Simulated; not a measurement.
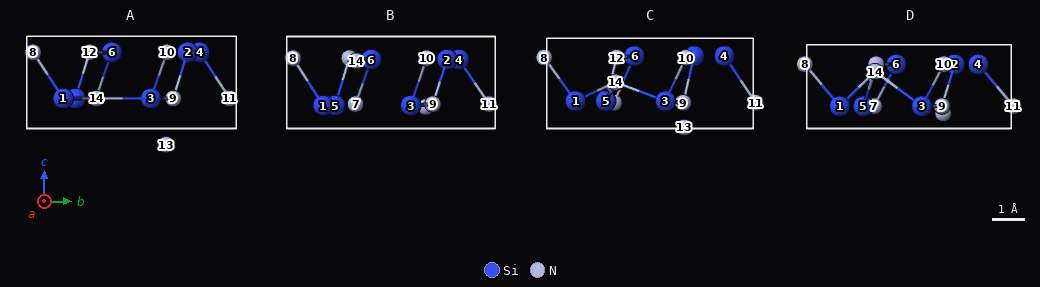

4 geometries from one relaxation of a crystal of Si3N4 (set up in P6_3) (coarse preliminary run), in shuffled order. A ball-and-stick model of the cell of the calculation, seen along the a axis.

Computed with DFT PBE+D3(BJ), scalar-relativistic, plane waves, PAW. (plane-wave cutoff 420 eV; k-point mesh 3 × 3 × 8; occupations gaussian; smearing width 0.1 eV; no spin polarisation; cell and atoms relaxed; force threshold 0.05 eV/Å; at most 80 steps)

### Order the frames from highest to lowest energy.

B, D, C, A. They are steps 0, 2, 6, 12, at +715 meV per atom, +478 meV per atom, +259 meV per atom relative to the last. Over 11 accepted moves (12 points after the start) the energy falls by 715 meV per atom. The largest force component goes from 2.2 to 0.027 eV/Å. The pressure goes from −6.36 to 0.05 GPa. The SCF was repeated once at an unchanged geometry on a basis and grid sized afresh for the cell, which shifted the energy by 0.3 meV per atom at most. The largest moves relative to the cell, 1.19 Å, are those of N13 and N14. N14 goes along −c. By element the largest moves are N 1.19 Å, Si 0.22 Å. Cell: a = b 7.595 → 7.620 Å (+0.3 %), c 2.902 → 2.910 Å (+0.3 %). Volume +0.9 %. Among the contacts that change: Si1–N14 2.287 → 3.387 Å, Si1–N14 (another image) 2.229 → 1.732 Å, Si1–N8 1.699 → 1.739 Å, Si1–N8 (another image) 1.772 → 1.739 Å. New near contacts form, among them: Si1–N14 (2.23 → 1.73 Å), Si2–N13 (2.23 → 1.73 Å), Si3–N14 (2.23 → 1.73 Å), Si4–N13 (2.23 → 1.73 Å). Bond angles that change, for instance: Si4–N11–Si5 125.4° → 123.1°, Si4–N11–Si5 120.9° → 123.1°. The space group (tolerance 0.01 Å) goes from P6_3 (No. 173) to P6_3/m (No. 176). The run took 83 s on 4 threads of Intel(R) Xeon(R) Processor @ 2.50GHz (Skylake/Cascade Lake) (shared host), peak memory 0.53 GiB.
